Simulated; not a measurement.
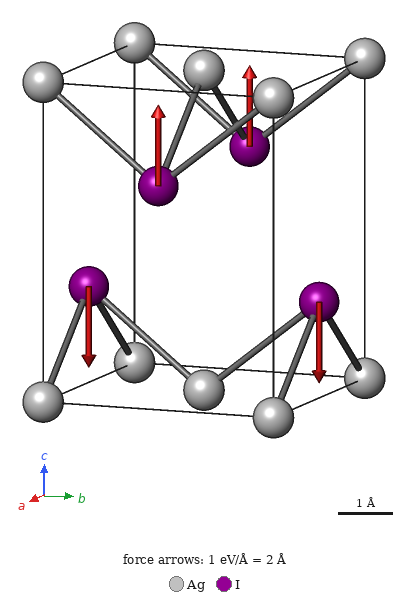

A changed version of solid AgI (set up in P4/nmm), with the computed forces as red arrows. Besides, all lengths are scaled by +2.0 % (volume +6.0 %). A ball-and-stick model of the cell of the calculation, seen slightly off an axis.

The calculation used DFT, PBEsol, PAW with the program's default frozen-core files, scalar-relativistic. (plane-wave cutoff 420 eV; k-point mesh 5 × 5 × 4; occupations fermi dirac; smearing width 0.01 eV; no spin polarisation)

### Where do the forces point?

The atoms keep their fractional coordinates. No relaxation follows. Some distances before and after: Ag–I 2.913 → 2.970 Å. The space group stays P4/nmm (No. 129). Energy change: +35.2 meV per atom. The pressure goes from −2.2 to −3.7 GPa. The principal stresses (compression positive) are −3.4 GPa along c and −3.8 GPa across it. The largest forces, 0.78 eV/Å, act on 2 I atoms of the calculation's cell.

Time and hardware: of two timed runs behind this (inputs of 4 atoms), the shorter needed 8.5 s of wall time and the longer 45 s, on one thread of Arm Neoverse V1. The hosts were shared, and the program was a development build.
